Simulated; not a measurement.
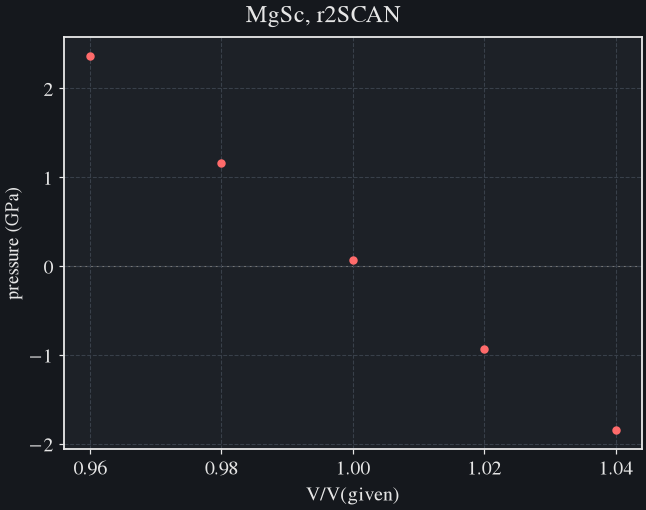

Caption: Pressure against V/V(given) for MgSc, space group Pm-3m (No. 221).

V(given) is 23.26 Å³/atom.

The pressure falls from 2.366 GPa at V/V(given) 0.96 to −1.846 GPa at 1.04, and changes sign near 1.00. The volume at zero pressure from a fit of the pressures is 23.3 Å³/atom. The bulk modulus from that fit is 52.2 GPa.

Method: periodic Kohn-Sham DFT of a crystal at fixed atoms, scaled to the stated factor times the given cell; pressure positive in compression. Level: r2SCAN.

```
       setting            value
        method  frozen-core PAW
    relativity           scalar
        k mesh         11×11×11
   occupations      Fermi–Dirac
smearing width          0.03 eV
   wave cutoff           500 eV
       PAW set           soft_2
```

Cell as given: a = 3.596 Å, b = 3.596 Å, c = 3.596 Å, α = 90.00°, β = 90.00°, γ = 90.00°; 2 atoms.

Caveats: PAW files made with PBE.

Cost: 5 timed runs behind this (inputs of 2 atoms) took 6.2 to 15 s of wall time each (median 6.9 s), on one thread (processor not recorded). Launch command: `dft run input.yaml --threads 1 --pin off --max-ram 2048MiB --backend cpu --events-out ev --progress --plain --runs-dir out`. The program was a development build.
